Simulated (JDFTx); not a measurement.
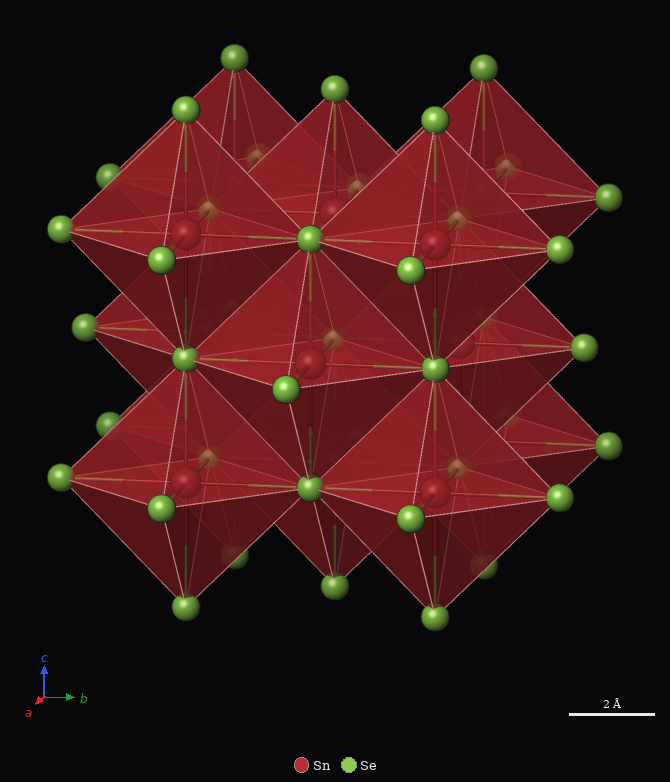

*The structure as given in the input (polyhedral view of the cell 4 times as large as that of the calculation, set on its symmetry axes, seen slightly off an axis; polyhedra are completed across the faces of the cell). An atom can appear more than once, as a periodic image.*

## Run report: SnSe, geometry relaxation (part 1 of 2)

System: SnSe (Fm-3m, 2 atoms in the cell).
Method: Kohn-Sham DFT of a periodic cell, SCAN, SG15-PBE-1.2, no spin polarisation (JDFTx 1.7.0 (patched build)).

The structure derives from an entry of the Crystallography Open Database.

The program's output
```
*************** JDFTx 1.7.0 (patched build) ***************

Input parsed successfully to the following command list (including defaults):
[... the input with its defaults ...]

---------- Setting up symmetries ----------

Found 48 point-group symmetries of the bravais lattice
Found 48 space-group symmetries with basis
Applied RMS atom displacement 0 bohrs to make symmetries exact.

---------- Initializing the Grid ----------
R =
[            0      5.68808      5.68808  ]
[      5.68808            0      5.68808  ]
[      5.68808      5.68808            0  ]
unit cell volume = 368.066
G =
[  -0.552312   0.552312   0.552312  ]
[   0.552312  -0.552312   0.552312  ]
[   0.552312   0.552312  -0.552312  ]
Minimum fftbox size, Smin = [  68  68  68  ]
Chosen fftbox size, S = [  70  70  70  ]

---------- Initializing tighter grid for wavefunction operations ----------
R =
[            0      5.68808      5.68808  ]
[      5.68808            0      5.68808  ]
[      5.68808      5.68808            0  ]
unit cell volume = 368.066
G =
[  -0.552312   0.552312   0.552312  ]
[   0.552312  -0.552312   0.552312  ]
[   0.552312   0.552312  -0.552312  ]
Minimum fftbox size, Smin = [  48  48  48  ]
Chosen fftbox size, S = [  48  48  48  ]

---------- Exchange Correlation functional ----------
Initialized LibXC exchange functional 'SCAN exchange of Sun, Ruzsinszky, and Perdew'
Initialized LibXC correlation functional 'SCAN correlation of Sun, Ruzsinszky, and Perdew'

---------- Setting up pseudopotentials ----------
Width of ionic core gaussian charges (only for fluid interactions / plotting) set to 0

Reading pseudopotential file 'pseudo/Sn.upf':
  'Sn' pseudopotential, 'PBE' functional
  Generated using ONCVPSP code by D. R. Hamann
  14 valence electrons, 0 orbitals, 6 projectors, 602 radial grid points, with lMax = 2
  Core radius for overlap checks: 2.76 bohrs.

Reading pseudopotential file 'pseudo/Se.upf':
  'Se' pseudopotential, 'PBE' functional
  Generated using ONCVPSP code by D. R. Hamann
  6 valence electrons, 0 orbitals, 6 projectors, 602 radial grid points, with lMax = 2
  Core radius for overlap checks: 2.56 bohrs.

Initialized 2 species with 2 total atoms.

Folded 1 k-points by 3x3x3 to 27 k-points.

---------- Setting up k-points, bands, fillings ----------
Reduced to 4 k-points under symmetry.
Computing the number of bands and number of electrons
Calculating initial fillings.
nElectrons:  20.000000   nBands: 16   nStates: 4

----- Setting up reduced wavefunction bases (one per k-point) -----
average nbasis = 4454.111 , ideal nbasis = 4447.440

---------- Setting up ewald sum ----------
Optimum gaussian width for ewald sums = 2.583426 bohr.
Real space sum over 1331 unit cells with max indices [  5  5  5  ]
Reciprocal space sum over 2197 terms with max indices [  6  6  6  ]

---------- Allocating electronic variables ----------
Initializing wave functions:  (No orbitals for LCAO)  bandwidth-limited random numbers

--------- Lattice Minimization ---------

Setting the auxilliary hamiltonian equal to the subspace hamiltonian.

-------- Electronic minimization -----------
Will mix electronic and kinetic density at each iteration.
	FillingsUpdate:  mu: +0.778531967  nElectrons: 20.000000
	FillingsUpdate:  mu: +0.061571733  nElectrons: 20.000000
SCF: Cycle:  0   F: -58.848670490766224   dF: -1.459e+01   |Residual|: 4.232e+00   |deigs|: 1.259e+00
	FillingsUpdate:  mu: -0.055091592  nElectrons: 20.000000
SCF: Cycle:  1   F: -62.685057796327328   dF: -3.836e+00   |Residual|: 5.729e+00   |deigs|: 3.450e-01
	FillingsUpdate:  mu: -0.008784263  nElectrons: 20.000000
SCF: Cycle:  2   F: -59.044705237039153   dF: +3.640e+00   |Residual|: 9.120e+00   |deigs|: 4.030e-01
	FillingsUpdate:  mu: +0.475009968  nElectrons: 20.000000
SCF: Cycle:  3   F: -61.015685346282353   dF: -1.971e+00   |Residual|: 3.205e+00   |deigs|: 1.465e+00
	FillingsUpdate:  mu: +0.295223554  nElectrons: 20.000000
SCF: Cycle:  4   F: -69.006780891320744   dF: -7.991e+00   |Residual|: 2.319e+00   |deigs|: 3.578e-01
	FillingsUpdate:  mu: +0.284588649  nElectrons: 20.000000
SCF: Cycle:  5   F: -68.933001536765317   dF: +7.378e-02   |Residual|: 2.730e+00   |deigs|: 1.268e-02
	FillingsUpdate:  mu: +0.314696832  nElectrons: 20.000000
SCF: Cycle:  6   F: -68.840754982274149   dF: +9.225e-02   |Residual|: 2.481e+00   |deigs|: 2.057e-01
	FillingsUpdate:  mu: +0.329365218  nElectrons: 20.000000
SCF: Cycle:  7   F: -69.415261781254770   dF: -5.745e-01   |Residual|: 1.966e+00   |deigs|: 9.176e-02
	FillingsUpdate:  mu: +0.330248056  nElectrons: 20.000000
SCF: Cycle:  8   F: -69.466836962676211   dF: -5.158e-02   |Residual|: 1.558e+00   |deigs|: 3.009e-02
	FillingsUpdate:  mu: +0.268072529  nElectrons: 20.000000
SCF: Cycle:  9   F: -68.769843338420770   dF: +6.970e-01   |Residual|: 3.688e-01   |deigs|: 9.057e-02
	FillingsUpdate:  mu: +0.117617058  nElectrons: 20.000000
SCF: Cycle: 10   F: -54.366689779729633   dF: +1.440e+01   |Residual|: 2.771e+00   |deigs|: 3.324e-01
	FillingsUpdate:  mu: -12.559928849  nElectrons: 20.000000
SCF: Cycle: 11   F: +142.862328858094315   dF: +1.972e+02   |Residual|: 3.728e+01   |deigs|: 3.133e+01
	FillingsUpdate:  mu: -0.430130547  nElectrons: 20.000000
SCF: Cycle: 12   F: +84.957291425862962   dF: -5.791e+01   |Residual|: 3.313e+01   |deigs|: 3.033e+01
	FillingsUpdate:  mu: +0.882183030  nElectrons: 20.000000
SCF: Cycle: 13   F: -61.960056846327433   dF: -1.469e+02   |Residual|: 1.735e+00   |deigs|: 1.500e+00
	FillingsUpdate:  mu: +0.433600134  nElectrons: 20.000000
SCF: Cycle: 14   F: -67.910346992268387   dF: -5.950e+00   |Residual|: 8.817e-01   |deigs|: 4.049e-01
	FillingsUpdate:  mu: +0.347220437  nElectrons: 20.000000
SCF: Cycle: 15   F: -69.381292099362668   dF: -1.471e+00   |Residual|: 3.895e-01   |deigs|: 1.038e-01
	FillingsUpdate:  mu: +0.341902578  nElectrons: 20.000000
SCF: Cycle: 16   F: -69.493704949545418   dF: -1.124e-01   |Residual|: 8.924e-02   |deigs|: 1.957e-02
	FillingsUpdate:  mu: +0.341034483  nElectrons: 20.000000
SCF: Cycle: 17   F: -69.499495434441300   dF: -5.790e-03   |Residual|: 6.255e-02   |deigs|: 6.323e-03
	FillingsUpdate:  mu: +0.339764920  nElectrons: 20.000000
SCF: Cycle: 18   F: -69.499671888940739   dF: -1.765e-04   |Residual|: 5.306e-02   |deigs|: 3.901e-03
	FillingsUpdate:  mu: +0.337157843  nElectrons: 20.000000
SCF: Cycle: 19   F: -69.499696987316099   dF: -2.510e-05   |Residual|: 5.196e-02   |deigs|: 3.580e-03
	FillingsUpdate:  mu: +0.334714690  nElectrons: 20.000000
SCF: Cycle: 20   F: -69.499538967851620   dF: +1.580e-04   |Residual|: 5.578e-02   |deigs|: 3.187e-03
	FillingsUpdate:  mu: +0.333507830  nElectrons: 20.000000
SCF: Cycle: 21   F: -69.499321714867591   dF: +2.173e-04   |Residual|: 4.804e-02   |deigs|: 2.316e-03
	FillingsUpdate:  mu: +0.331904586  nElectrons: 20.000000
SCF: Cycle: 22   F: -69.498712024886146   dF: +6.097e-04   |Residual|: 5.878e-02   |deigs|: 4.242e-03
	FillingsUpdate:  mu: +0.333395220  nElectrons: 20.000000
SCF: Cycle: 23   F: -69.499210313308055   dF: -4.983e-04   |Residual|: 4.521e-02   |deigs|: 3.598e-03
	FillingsUpdate:  mu: +0.339545480  nElectrons: 20.000000
SCF: Cycle: 24   F: -69.500150673738219   dF: -9.404e-04   |Residual|: 4.272e-02   |deigs|: 1.448e-02
	FillingsUpdate:  mu: +0.339708378  nElectrons: 20.000000
SCF: Cycle: 25   F: -69.500241344340409   dF: -9.067e-05   |Residual|: 3.286e-02   |deigs|: 7.708e-04
	FillingsUpdate:  mu: +0.339477828  nElectrons: 20.000000
SCF: Cycle: 26   F: -69.500264576317690   dF: -2.323e-05   |Residual|: 5.217e-03   |deigs|: 1.099e-03
	FillingsUpdate:  mu: +0.339791336  nElectrons: 20.000000
SCF: Cycle: 27   F: -69.500270544601392   dF: -5.968e-06   |Residual|: 5.895e-03   |deigs|: 7.414e-04
	FillingsUpdate:  mu: +0.339846851  nElectrons: 20.000000
SCF: Cycle: 28   F: -69.500271317816086   dF: -7.732e-07   |Residual|: 2.208e-03   |deigs|: 3.575e-04
	FillingsUpdate:  mu: +0.339805908  nElectrons: 20.000000
SCF: Cycle: 29   F: -69.500271898794551   dF: -5.810e-07   |Residual|: 3.710e-04   |deigs|: 8.427e-05
	FillingsUpdate:  mu: +0.339806983  nElectrons: 20.000000
SCF: Cycle: 30   F: -69.500271956363406   dF: -5.757e-08   |Residual|: 1.617e-04   |deigs|: 1.676e-05
	FillingsUpdate:  mu: +0.339793624  nElectrons: 20.000000
SCF: Cycle: 31   F: -69.500271972550763   dF: -1.619e-08   |Residual|: 1.250e-04   |deigs|: 2.065e-05
	FillingsUpdate:  mu: +0.339794860  nElectrons: 20.000000
SCF: Cycle: 32   F: -69.500271975299356   dF: -2.749e-09   |Residual|: 2.788e-05   |deigs|: 2.746e-06
	FillingsUpdate:  mu: +0.339793952  nElectrons: 20.000000
SCF: Cycle: 33   F: -69.500271975904809   dF: -6.055e-10   |Residual|: 1.892e-05   |deigs|: 1.510e-06
	FillingsUpdate:  mu: +0.339794438  nElectrons: 20.000000
SCF: Cycle: 34   F: -69.500271976136204   dF: -2.314e-10   |Residual|: 3.278e-06   |deigs|: 1.451e-06
SCF: Converged (|Delta E|<1.000000e-09 for 2 iters).

Setting wave functions to eigenvectors of Hamiltonian
# Lattice vectors:
R =
[            0      5.68808      5.68808  ]
[      5.68808            0      5.68808  ]
[      5.68808      5.68808            0  ]
unit cell volume = 368.066

# Strain tensor in Cartesian coordinates:
[            0            0            0  ]
[            0            0            0  ]
[            0            0            0  ]

# Stress tensor in Cartesian coordinates [Eh/a0^3]:
[  8.60112e-05            0            0  ]
[            0  8.60112e-05            0  ]
[            0            0  8.60112e-05  ]

# Ionic positions in lattice coordinates:
ion Sn   0.000000000000000   0.000000000000000   0.000000000000000 1
ion Se   0.500000000000000   0.500000000000000   0.500000000000000 1

# Forces in Cartesian coordinates:
force Sn   0.000000000000000  -0.000000000000000   0.000000000000000 1
force Se   0.000000000000000  -0.000000000000000   0.000000000000000 1

# Energy components:
   Eewald =      -54.7972287039937598
       EH =       14.3658493125473292
     Eloc =      -41.3840351022155915
      Enl =      -13.0028365014802301
      Exc =       -9.0711761633477828
       KE =       34.3891551823960171
-------------------------------------
     Etot =      -69.5002719760940124
       TS =        0.0000000000421951
-------------------------------------
        F =      -69.5002719761362044

LatticeMinimize: Iter:   0  F: -69.500271976136204  |grad|_K:  7.651e-03

-------- Electronic minimization -----------
Will mix electronic and kinetic density at each iteration.
	FillingsUpdate:  mu: +0.339794438  nElectrons: 20.000000
	FillingsUpdate:  mu: +0.341231888  nElectrons: 20.000000
SCF: Cycle:  0   F: -69.500320006936718   dF: -3.732e-05   |Residual|: 2.072e-02   |deigs|: 3.121e-06
	FillingsUpdate:  mu: +0.341072439  nElectrons: 20.000000
SCF: Cycle:  1   F: -69.500326183452444   dF: -6.177e-06   |Residual|: 1.058e-02   |deigs|: 6.361e-04
	FillingsUpdate:  mu: +0.340916567  nElectrons: 20.000000
SCF: Cycle:  2   F: -69.500328982231352   dF: -2.799e-06   |Residual|: 2.486e-03   |deigs|: 6.534e-04
	FillingsUpdate:  mu: +0.340948985  nElectrons: 20.000000
SCF: Cycle:  3   F: -69.500329365863394   dF: -3.836e-07   |Residual|: 1.765e-03   |deigs|: 2.330e-04
	FillingsUpdate:  mu: +0.340899300  nElectrons: 20.000000
SCF: Cycle:  4   F: -69.500329467229534   dF: -1.014e-07   |Residual|: 2.385e-04   |deigs|: 1.145e-04
	FillingsUpdate:  mu: +0.340896697  nElectrons: 20.000000
SCF: Cycle:  5   F: -69.500329479546835   dF: -1.232e-08   |Residual|: 1.148e-04   |deigs|: 5.457e-06
	FillingsUpdate:  mu: +0.340894089  nElectrons: 20.000000
SCF: Cycle:  6   F: -69.500329485408471   dF: -5.862e-09   |Residual|: 8.104e-05   |deigs|: 1.302e-05
	FillingsUpdate:  mu: +0.340894428  nElectrons: 20.000000
SCF: Cycle:  7   F: -69.500329486011267   dF: -6.028e-10   |Residual|: 1.545e-05   |deigs|: 6.586e-06
	FillingsUpdate:  mu: +0.340893381  nElectrons: 20.000000
SCF: Cycle:  8   F: -69.500329486211385   dF: -2.001e-10   |Residual|: 1.243e-05   |deigs|: 1.888e-06
SCF: Converged (|Delta E|<1.000000e-09 for 2 iters).

Setting wave functions to eigenvectors of Hamiltonian
LatticeMinimize: 	Wolfe criterion not satisfied: alpha: 1  (E-E0)/|gdotd0|: -0.982376  gdotd/gdotd0: 0.963357 (taking cubic step)

-------- Electronic minimization -----------
Will mix electronic and kinetic density at each iteration.
	FillingsUpdate:  mu: +0.340893381  nElectrons: 20.000000
	FillingsUpdate:  mu: +0.343774613  nElectrons: 20.000000
SCF: Cycle:  0   F: -69.500400047214001   dF: -1.493e-04   |Residual|: 4.152e-02   |deigs|: 1.202e-05
	FillingsUpdate:  mu: +0.343455114  nElectrons: 20.000000
SCF: Cycle:  1   F: -69.500424957680124   dF: -2.491e-05   |Residual|: 2.117e-02   |deigs|: 1.273e-03
	FillingsUpdate:  mu: +0.343143241  nElectrons: 20.000000
SCF: Cycle:  2   F: -69.500436164845482   dF: -1.121e-05   |Residual|: 4.946e-03   |deigs|: 1.303e-03
	FillingsUpdate:  mu: +0.343208493  nElectrons: 20.000000
SCF: Cycle:  3   F: -69.500437689544995   dF: -1.525e-06   |Residual|: 3.550e-03   |deigs|: 4.655e-04
	FillingsUpdate:  mu: +0.343109579  nElectrons: 20.000000
SCF: Cycle:  4   F: -69.500438093254971   dF: -4.037e-07   |Residual|: 4.715e-04   |deigs|: 2.297e-04
	FillingsUpdate:  mu: +0.343104359  nElectrons: 20.000000
SCF: Cycle:  5   F: -69.500438141941672   dF: -4.869e-08   |Residual|: 2.365e-04   |deigs|: 1.075e-05
	FillingsUpdate:  mu: +0.343099417  nElectrons: 20.000000
SCF: Cycle:  6   F: -69.500438164500096   dF: -2.256e-08   |Residual|: 1.599e-04   |deigs|: 2.627e-05
	FillingsUpdate:  mu: +0.343100073  nElectrons: 20.000000
SCF: Cycle:  7   F: -69.500438166854437   dF: -2.354e-09   |Residual|: 3.182e-05   |deigs|: 1.307e-05
	FillingsUpdate:  mu: +0.343097992  nElectrons: 20.000000
SCF: Cycle:  8   F: -69.500438167608337   dF: -7.539e-10   |Residual|: 2.462e-05   |deigs|: 3.602e-06
	FillingsUpdate:  mu: +0.343097683  nElectrons: 20.000000
SCF: Cycle:  9   F: -69.500438167699400   dF: -9.106e-11   |Residual|: 1.392e-05   |deigs|: 1.238e-06
SCF: Converged (|Delta E|<1.000000e-09 for 2 iters).

Setting wave functions to eigenvectors of Hamiltonian
# Lattice vectors:
R =
[            0      5.67756      5.67756  ]
[      5.67756            0      5.67756  ]
[      5.67756      5.67756            0  ]
unit cell volume = 366.029

# Strain tensor in Cartesian coordinates:
[  -0.00184844            0            0  ]
[            0  -0.00184844            0  ]
[            0            0  -0.00184844  ]

# Stress tensor in Cartesian coordinates [Eh/a0^3]:
[   7.7043e-05            0            0  ]
[            0   7.7043e-05            0  ]
[            0            0   7.7043e-05  ]

# Ionic positions in lattice coordinates:
ion Sn   0.000000000000000  -0.000000000000000   0.000000000000000 1
ion Se   0.500000000000000   0.500000000000000   0.500000000000000 1

# Forces in Cartesian coordinates:
force Sn  -0.000000000000000   0.000000000000000  -0.000000000000000 1
force Se  -0.000000000000000  -0.000000000000000   0.000000000000000 1

# Energy components:
   Eewald =      -54.8987059263746460
       EH =       14.3172295231718163
     Eloc =      -41.2373343272970985
      Enl =      -13.0017462801868113
      Exc =       -9.0738910117233953
       KE =       34.3940098547510686
-------------------------------------
     Etot =      -69.5004381676590697
       TS =        0.0000000000403253
-------------------------------------
        F =      -69.5004381676994001

LatticeMinimize: Iter:   1  F: -69.500438167699400  |grad|_K:  6.816e-03  alpha:  3.000e+00  linmin: -1.000e+00

-------- Electronic minimization -----------
Will mix electronic and kinetic density at each iteration.
	FillingsUpdate:  mu: +0.343097683  nElectrons: 20.000000
	FillingsUpdate:  mu: +0.378265754  nElectrons: 20.000000
SCF: Cycle:  0   F: -69.495276768221586   dF: -2.199e-02   |Residual|: 5.153e-01   |deigs|: 1.766e-03
	FillingsUpdate:  mu: +0.374524575  nElectrons: 20.000000
SCF: Cycle:  1   F: -69.499404851553507   dF: -4.128e-03   |Residual|: 2.491e-01   |deigs|: 1.537e-02
	FillingsUpdate:  mu: +0.370895061  nElectrons: 20.000000
[... 9 further cycles ...]
SCF: Cycle: 11   F: -69.501053113278090   dF: -3.565e-10   |Residual|: 3.268e-06   |deigs|: 1.229e-06
	FillingsUpdate:  mu: +0.370387031  nElectrons: 20.000000
SCF: Cycle: 12   F: -69.501053113368627   dF: -9.054e-11   |Residual|: 3.207e-06   |deigs|: 4.088e-07
SCF: Converged (|Delta E|<1.000000e-09 for 2 iters).

Setting wave functions to eigenvectors of Hamiltonian
# Lattice vectors:
R =
[            0      5.59357      5.59357  ]
[      5.59357            0      5.59357  ]
[      5.59357      5.59357            0  ]
unit cell volume = 350.024
```

The command was `jdftx -c 1 -i SnSe.in -o SnSe.out`.
